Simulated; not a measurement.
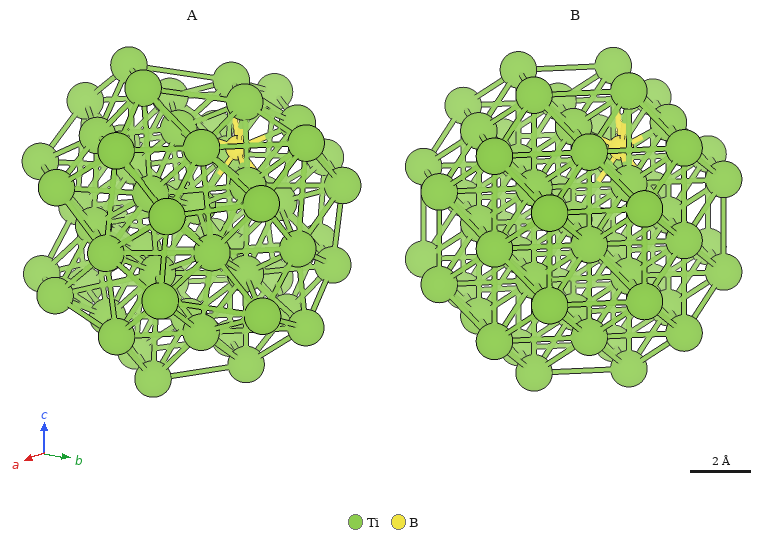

Two geometries of a defect cell of composition Ti$_{32}$B, drawn at one scale. One is the start of a relaxation, the other its converged end. A ball-and-stick model of the atoms within 5.8 Å of the atom that moves most (axes of the conventional cell (2 times the calculation's cell)), seen from a free direction. Lengths and directions refer to the drawn axes.

All numbers below come from DFT PBE, scalar-relativistic, plane waves, PAW. Set-up: plane-wave cutoff 420 eV; k-point mesh 4 × 4 × 4; occupations gaussian; smearing width 0.1 eV; no spin polarisation; atoms relaxed in a fixed cell; force threshold 0.025 eV/Å; at most 45 steps.

> Which one is relaxed?

Structure A is the relaxed one. Case: B interstitial, charge +0, atoms relaxed at the host's cell. The energy falls by 5.215 eV per cell of the calculation in 7 accepted moves (8 points after the start). The largest force component goes from 4.8 to 0.024 eV/Å. The line search rejected the trial step at point 7 of the run, counted from 0. The largest moves, 0.51 Å, are those of Ti atoms. B stays in place. The cell stays as it was. Some distances before and after: Ti–Ti 3.256 → 3.886 Å, B–Ti 2.934 → 2.427 Å, Ti–Ti 3.256 → 2.790 Å, Ti–Ti 2.819 → 3.271 Å. Cost: 15 min on 4 threads of Arm Neoverse V1, with other jobs on the host, peak memory 3.3 GiB.
